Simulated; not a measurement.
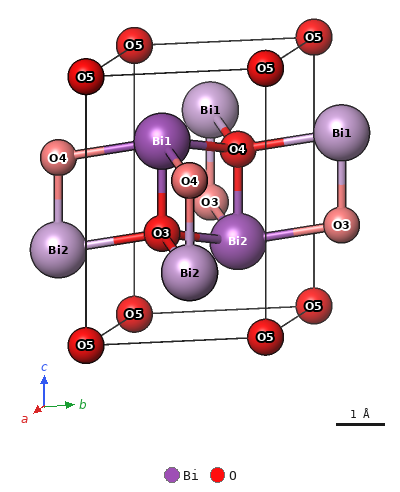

*The input geometry (ball-and-stick view of the cell of the calculation, seen slightly off an axis; neighbours outside the cell are drawn fainter; atoms are numbered from 1 in the order of the input).*

Run report: Bi2O3, single-point calculation

- system: Bi2O3 (P-3m1, 5 atoms in the cell)
- method: DFT, PBEsol, plane waves, PAW, no spin polarisation

The structure derives from a Materials Project entry. Figures and captions count atoms from 1; the log counts them from 0 in places.

## Input file
```yaml
crystal:
  lattice:
    - [3.9050895942, 0.0, 0.0]
    - [-1.9525447971, 3.3819067926, 0.0]
    - [0.0, 0.0, 5.7373576319]
  atoms:
    - { symbol: Bi, position: [0.6666666667, 0.3333333333, 0.7108357864] }
    - { symbol: Bi, position: [0.3333333333, 0.6666666667, 0.2891642136] }
    - { symbol: O, position: [0.6666666667, 0.3333333333, 0.3681366921] }
    - { symbol: O, position: [0.3333333333, 0.6666666667, 0.6318633079] }
    - { symbol: O, position: [0.0, 0.0, 0.0] }
basis:
  ecutwfc: "800 eV"
kpoints:
  mp_grid: { grid: [9, 9, 6] }
hamiltonian:
  xc: pbesol
scf:
  occupations: { method: gaussian, width: 0.05 }
  mixing: { preconditioner: kerker_dos }
output:
  forces: true
  eigenvalues: true
  stress: true
```

Run as:
```bash
dft run input.yaml --threads 1 --pin off --max-ram 2048MiB --backend cpu --events-out ev --progress --plain --runs-dir out
```

## Log
```
Engine: dft, x86_64-unknown-linux-gnu
Pseudopotentials: kind: paw
Pseudopotential: Bi, paw, valence charge 15, recommended cutoff 420 eV (normal), Bi.paw
Pseudopotential: O, paw, valence charge 6, recommended cutoff 420 eV (normal), O.paw
Functional definition: PBEsol
  exchange = pbesol_x
  correlation = pbesol_c
Crystal: 5 atoms, lattice volume = 75.771 Å³
Basis set: ecut = 800 eV, 3849 PW (Γ), exchange–correlation on 80×80×108 points (8 copies of the dense FFT grid, shifted against one another)
Bands: 29, of which v1, the nominal top of the filled ones, is band 24 counted from 1 (23 counted from 0)
Symmetry: 12 space group operations
Space group: P-3m1 (ITA 164), of the structure as read, at distance tolerance 4.2e-5 Å
k-points: 62 of 486
Non-local potential: Bi, projectors of the file, l = 0: 2, l = 1: 2, l = 2: 2, l = 3: 2
Non-local potential: O, projectors of the file, l = 0: 2, l = 1: 2, l = 2: 1
PAW form: soft (Blöchl's): semilocal exchange-correlation on the pseudo side does not see the compensation charge
PAW frozen core: Bi, regenerated for the run's functional, and the local potential with it (the file was generated under x = pbe(κ = 0.804, μ = 0.2195149727645171), c = pbe(β = 0.06672455060314922))
PAW frozen core: O, regenerated for the run's functional, and the local potential with it (the file was generated under x = pbe(κ = 0.804, μ = 0.2195149727645171), c = pbe(β = 0.06672455060314922))
PAW one-centre angular grid: Bi, 590 points (default); XC on 64 Gauss nodes
PAW one-centre angular grid: O, 110 points (default); XC on 64 Gauss nodes
Initial density: superposition of atomic densities (neutral atoms: chi_scale 0, normalization atom), corrected by the library's trained network
Initial wavefunctions: pseudopotential atomic-orbital guess
Functional: x = pbesol(κ = 0.804, μ = 0.12345679012345678), c = pbesol(β = 0.046)
SCF iter   1: F=—  HF=-26162.721512 eV  |F-HF|=—  |Δ(HF+E_count)|=         —  Δρ=1.67e-2  dr2=1.77e-1  ethr=1.77e-3  ⟨swp⟩=6.6  Hψ=7892  notcnv=0
SCF iter   2: F=—  HF=-26162.731466 eV  |F-HF|=—  |Δ(HF+E_count)|=   9.95e-3  Δρ=1.77e-2  dr2=2.58e-1  ethr=3.70e-4  ⟨swp⟩=2.5  Hψ=3399  notcnv=0  defer=62
SCF iter   3: F=—  HF=-26162.686649 eV  |F-HF|=—  |Δ(HF+E_count)|=   4.48e-2  Δρ=4.34e-3  dr2=1.39e-2  ethr=3.70e-4  ⟨swp⟩=2.1  Hψ=2736  notcnv=0  defer=62
SCF iter   4: F=—  HF=-26162.684797 eV  |F-HF|=—  |Δ(HF+E_count)|=   1.85e-3  Δρ=1.88e-3  dr2=8.49e-4  ethr=2.89e-5  ⟨swp⟩=1.5  Hψ=2277  notcnv=0
automatic band count: iteration 4 solves 28 bands in place of 29: the levels show a gap, and the empty bands left out lie too high to hold charge; the band table lists the bands solved (type scf.n_extra_bands for more)
SCF iter   5: F=—  HF=-26162.684826 eV  |F-HF|=—  |Δ(HF+E_count)|=   2.87e-5  Δρ=5.30e-4  dr2=9.83e-5  ethr=1.77e-6  ⟨swp⟩=2.3  Hψ=2737  notcnv=0
SCF iter   6: F=—  HF=-26162.684930 eV  |F-HF|=—  |Δ(HF+E_count)|=   1.04e-4  Δρ=1.08e-4  dr2=3.62e-6  ethr=2.05e-7  ⟨swp⟩=3.0  Hψ=3194  notcnv=0
SCF iter   7: F=—  HF=-26162.684934 eV  |F-HF|=—  |Δ(HF+E_count)|=   3.21e-6  Δρ=3.43e-5  dr2=7.60e-7  ethr=7.54e-9  ⟨swp⟩=3.0  Hψ=3484  notcnv=0
SCF iter   8: F=-26162.684934 eV  HF=-26162.684934 eV  |F-HF|=5.21e-8  |Δ(HF+E_count)|=   7.00e-8  Δρ=9.11e-6  dr2=6.73e-8  ethr=2.08e-10  ⟨swp⟩=4.0  Hψ=7859  notcnv=0
SCF 1 converged in 8 iterations: F = -26162.684934 eV  dr2 = 6.73e-8
  greatest PAW one-centre occupation: 0.991 electrons in one spin orbital (limit 2), on the Bi atom at site 1 (counted from 0), in its partial waves of l = 2
SCF converged after 8 iterations
Free energy (F): -26162.684934 eV
Harris-Foulkes:  -26162.684934 eV  (|F-HF|=5.21e-8)
Internal energy: -26162.684934 eV  (E = F + TS)
E sigma→0 (E₀):  -26162.684934 eV
Fermi energy:    12.262269 eV
--- Per-component energies (eV) ---
  E_band       = -117.455915
  E_kinetic    = 1135.441656
  E_local      = -3787.961704  (includes V_loc(G=0)·N_el)
  E_nonlocal   = 1280.623776
  E_hartree    = 1255.679950
  E_xc         = -524.444694
  E_vxc        = -575.214597  (∫ρ·V_xc dr)
  E_paw        = -21475.635634  (= ΣΔE_a)
  E_vpaw       = -681.706197  (= ΣTr[D̂ρ^β])
  E_aug_tail   = 0.000512  (compensation charges beyond the density's cutoff)
  E_ewald      = -4046.674163
  E_core_change = 0.285368  (= ΣΔE_core)
  E_smearing   = -0.000000  (= −TS)
  E_closure    = -0.000000  (closes the sum)
  Σ components = -26162.684934   (vs F -26162.684934, Δ=0.00e0)
--- Forces (eV/Å), atoms counted from 1 ---
  atom   1  Bi     0.00000000     0.00000000     8.54027548
  atom   2  Bi     0.00000000    -0.00000000    -8.54027548
  atom   3  O      0.00000000     0.00000000    -2.99714415
  atom   4  O      0.00000000    -0.00000000     2.99714415
  atom   5  O     -0.00000000    -0.00000000     0.00000000
  max |Σ_I F_I| component: 1.11e-16 eV/Å
--- Stress (GPa, compression-positive) ---
       10.366907       0.000000       0.000000
        0.000000      10.366907       0.000000
       -0.000000       0.000000      37.104419
  P = ⅓ Tr σ = 19.2794 GPa (192.794 kbar)
--- Band table (eV; the first three rows and the last of 62) ---
  k-point 0: bands = ["-12.1381", "-11.6526", "-11.4008", "-11.4008", "-11.3545", "-11.3545", "-11.2356", "-11.2356", "-11.1134", "-11.1134", "-9.6273", "-6.2746", "-4.0989", "0.5984", "3.8508", "5.5611", "5.5995", "5.5995", "7.3828", "7.3828", "9.0478", "10.4247", "10.4247", "11.2474", "14.3309", "14.8170", "14.8170", "16.0215"]
  k-point 1: bands = ["-12.1364", "-11.6486", "-11.4021", "-11.4021", "-11.3552", "-11.3552", "-11.2327", "-11.2327", "-11.1144", "-11.1144", "-9.6236", "-6.3024", "-4.1188", "0.6811", "3.7871", "5.6082", "5.6082", "5.6131", "7.3808", "7.3808", "9.1477", "10.4326", "10.4326", "11.2736", "14.2917", "14.5287", "14.5287", "16.3435"]
  k-point 2: bands = ["-12.1330", "-11.6407", "-11.4045", "-11.4045", "-11.3569", "-11.3569", "-11.2267", "-11.2267", "-11.1164", "-11.1164", "-9.6158", "-6.3585", "-4.1561", "0.8500", "3.6556", "5.6258", "5.6258", "5.7213", "7.3766", "7.3766", "9.3689", "10.4502", "10.4502", "11.3168", "14.1380", "14.1380", "14.1837", "15.9870"]
  k-point 61: bands = ["-12.0456", "-12.0456", "-11.3675", "-11.2905", "-11.2829", "-11.2829", "-11.2607", "-11.2076", "-11.2076", "-11.1301", "-7.5126", "-7.5126", "-3.8463", "0.4823", "0.4823", "3.5383", "6.5691", "7.1402", "7.1402", "8.1907", "8.1907", "10.1517", "10.7500", "10.7500", "14.9053", "15.2602", "15.2602", "15.5530"]
```

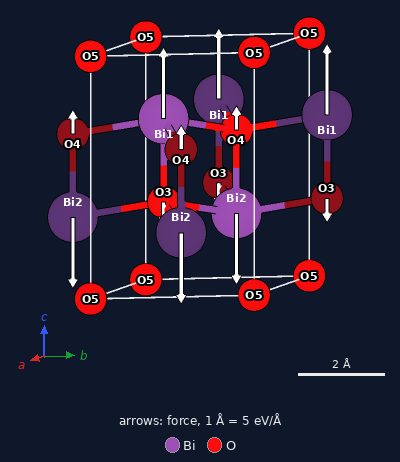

*Forces on the atoms as white arrows (ball-and-stick view of the cell of the calculation, seen slightly off an axis; neighbours outside the cell are drawn fainter; atoms are numbered from 1 in the order of the input).*

The largest act on Bi1, Bi2 (8.54 eV/Å); O3, O4 (3.00 eV/Å). The geometry is not a stationary point of this energy.

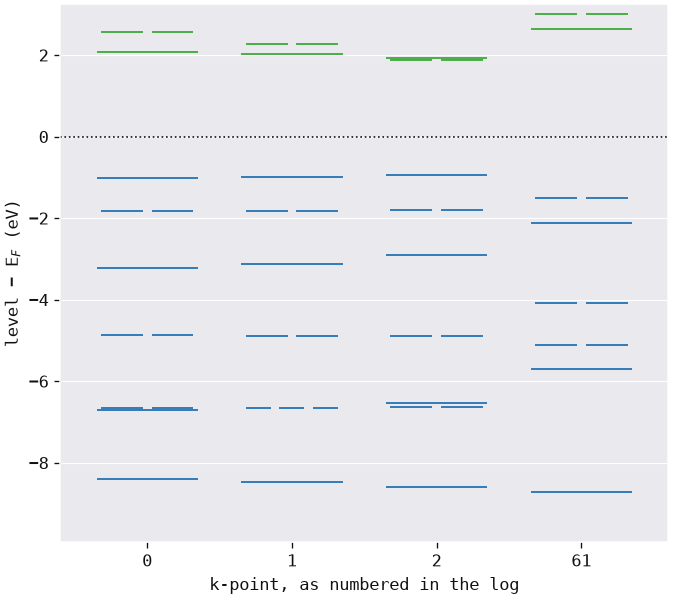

*Kohn–Sham levels near the Fermi level (dotted) at the few k-points that the log prints; levels within 0.02 eV of each other stand side by side.*

Among these points the highest filled and lowest empty levels are 2.82 eV apart; the gap on the full mesh, 1.15 eV, has an edge at a point that isn't printed.

## Results in brief

| quantity | value |
| --- | --- |
| outcome | converged |
| space group (tolerance 0.01 Å) | P-3m1 (164) |
| electrons treated | 48 |
| free energy | −26162.6849 eV |
| Fermi energy | 12.262 eV |
| gap on the k-point mesh | 1.15 eV |
| pressure | 19.28 GPa |
| largest force (length of the vector) | 8.540 eV/Å |
| hardware | 1 thread of Intel Xeon (Granite Rapids), 32 GiB of memory available, shared host |
| wall time | 8.5 s |
| peak memory | 0.62 GiB |

## Notes

Settings chosen away from the usual ones: scf.mixing.preconditioner set to kerker_dos; basis.ecutwfc set to 800 eV (from 520.0). Spin–orbit coupling is left out, which matters for Bi.
